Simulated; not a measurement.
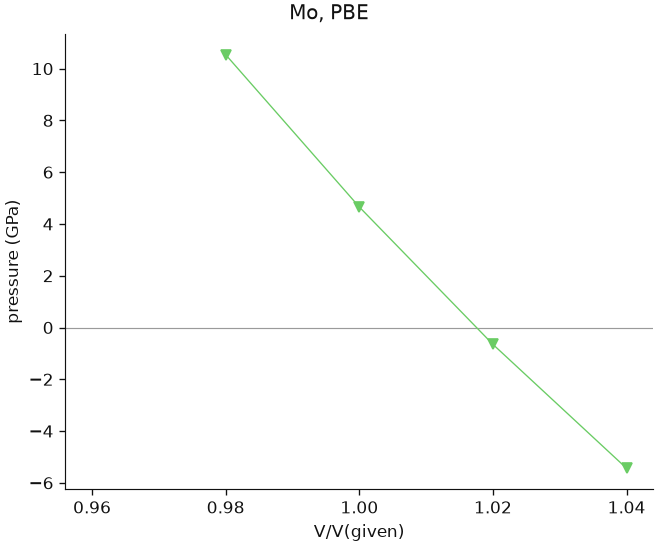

The picture above shows the pressure against V/V(given) for Mo, space group Im-3m (No. 229).

Cell as given: a = 2.721 Å, b = 2.721 Å, c = 2.721 Å, α = 109.47°, β = 109.47°, γ = 109.47°; 1 atom.

Method: periodic Kohn-Sham DFT of a crystal at fixed atoms, scaled to the stated factor times the given cell; pressure positive in compression. Level: PBE.

| setting | value |
| --- | --- |
| method | frozen-core PAW |
| relativity | scalar |
| k mesh | 16×16×16 |
| occupations | Fermi–Dirac |
| smearing width | 0.05 eV |
| wave cutoff | 420 eV |
| PAW set | soft_2 |

V(given) is 15.51 Å³/atom.

The point at V/V(given) 0.96 is left out of the plot. What does the calculation give there?

```tsv
V/V(given)	pressure (GPa)
0.96	17.1
```

Run times: 5 timed runs behind this needed 1.7 to 6.8 s of wall time each (median 1.8 s), on one thread of Intel Xeon 6975P-C (Granite Rapids). The hosts were shared, so the times are rough. The program was a development build.
